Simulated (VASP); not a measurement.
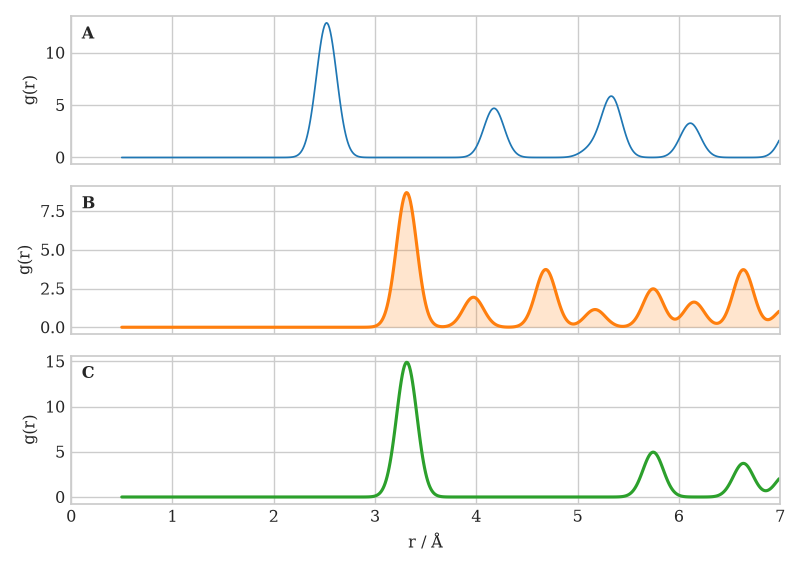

Partial pair correlation functions g(r) computed from the static structure of MoSe₂, each distance broadened by a Gaussian of σ = 0.10 Å. Basis of the simulation: a cell listed in the Materials Project, as set up for an electronic-structure calculation.

```
Mo Se
1.0
     3.32115    0.00000    0.00000
    -1.66058    2.87620    0.00000
     0.00000    0.00000   36.04450
Mo Se
4 8
Direct
  0.33333 0.66667 0.09444
  0.33333 0.66667 0.71746
  0.66667 0.33333 0.28254
  0.66667 0.33333 0.90556
  0.66667 0.33333 0.04854
  0.66667 0.33333 0.67162
  0.33333 0.66667 0.23664
  0.33333 0.66667 0.85967
  0.66667 0.33333 0.14033
  0.66667 0.33333 0.76336
  0.33333 0.66667 0.32838
  0.33333 0.66667 0.95146
```

### Assign each lettered curve to its atom pair.

panel A is Mo–Se (first distance 2.53 Å); panel B is Se–Se (first distance 3.31–3.32 Å); panel C is Mo–Mo (first distance 3.32 Å).

### Tabulate the first and second shells, merging distances less than 0.12 Å apart and averaging over sites.

```tsv
pair	first shell (Å)	neighbours in it	second shell (Å)	neighbours in the second
Mo–Se	2.53	6 Se per Mo	4.18	6
Se–Se	3.31–3.32	7 Se per Se	3.97–3.99	2.25
Mo–Mo	3.32	6 Mo per Mo	5.75	6
```

Cost: the PBE single point behind this (12 atoms in its input) needed 6.8 min on one MPI rank of Intel Xeon 6975P-C (Granite Rapids). Command: `mpirun -np 1 vasp_std > vasp.out`. The host was shared, so the time is rough.
